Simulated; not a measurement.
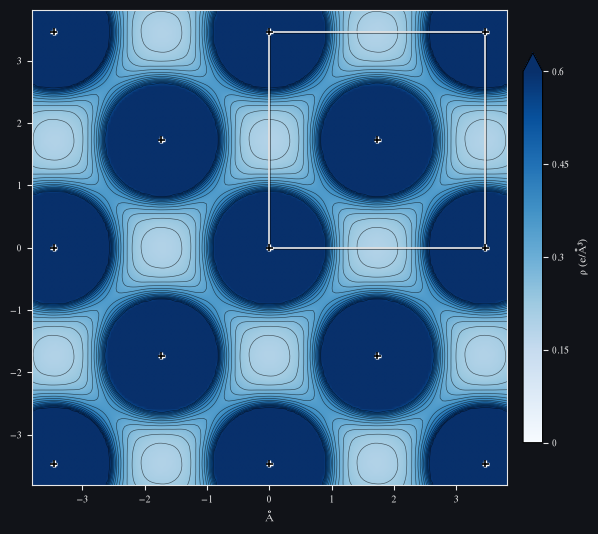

The valence charge density (pseudo) on a plane through atoms (crosses mark nuclei in the plane).

Method: DFT PBEsol, scalar-relativistic, plane waves, PAW.

Candidates:
A. Ni, a = 3.46 Å, b = 3.46 Å, c = 3.46 Å, α = 90.00°, β = 90.00°, γ = 90.00°. Space group Fm-3m; spin-polarised.
B. InGa15N16, a = 6.41 Å, b = 6.41 Å, c = 10.44 Å, α = 90.00°, β = 90.00°, γ = 120.00°. Space group P3m1; a generated structure, not necessarily the stable one.

> Which candidate gave the map?

Candidate A: Ni on the (010) plane of the conventional cell, which holds Ni. Ni–Ni (2.45 Å): the density is about 0.35 e/Å³ at the midpoint.

Cost: of two timed runs behind this (PBEsol cell relaxation), the shorter took 15 s of wall time and the longer 63 s, on 2 to 8 threads of Intel Xeon 6975P-C (Granite Rapids) or Intel Xeon Platinum 8375C (Ice Lake). Shared hosts; development build.
